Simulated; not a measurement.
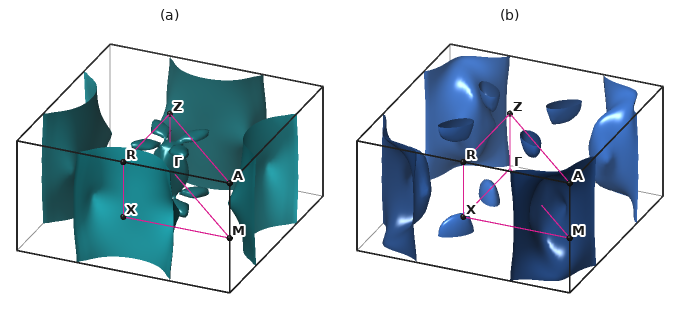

A computed Fermi surface in the first Brillouin zone. Each panel holds one band. The brighter face of a sheet looks towards empty states.

Which lattice has this zone with these labels?

Answer. Primitive tetragonal.

What do the sheets look like?

Answer. Panel (a): one hole pocket centred at Γ (0.93 % of the zone) and two open hole tubes parallel to Γ–Z.
Panel (b): four electron pockets on the A–Z line (each 0.23 % of the zone) and one open electron tube parallel to Γ–Z.
A pocket cut by a face of the zone is counted once with the part on the opposite face.
The shape of the surface of panel (b) changes its kind within 0.05 eV of this level, so small parts may appear, vanish, join or separate.

The surface was computed for LuTiGe (space group P4/nmm, No. 129); other compounds with the same structure and electron count can look alike.

Theory: DFT PBE, scalar-relativistic, plane waves, PAW; levels and slopes on a dense k mesh at the converged density. Started with collinear moments, which vanished: the result is non-magnetic and both spins have the same bands. k mesh for the levels: 28×28×14. Cell and positions as given, without relaxation. The cell comes from a database of computed structures, not from a measurement.

Spin-orbit coupling is left out; with Lu it can split, shift or remove sheets. Necks and pockets thinner than about two mesh steps aren't resolved, so separate pockets may in truth be joined.

The run behind this (6 atoms in its input) took 14 min of wall time on 2 threads of Arm Neoverse N1, with a peak memory of 4.8 GiB. Command: `dft run input.yaml --threads 2 --pin off --max-ram 5120MiB --backend cpu --events-out ev --progress --plain --runs-dir out`. The host was shared, so the time is rough. The program was a development build.
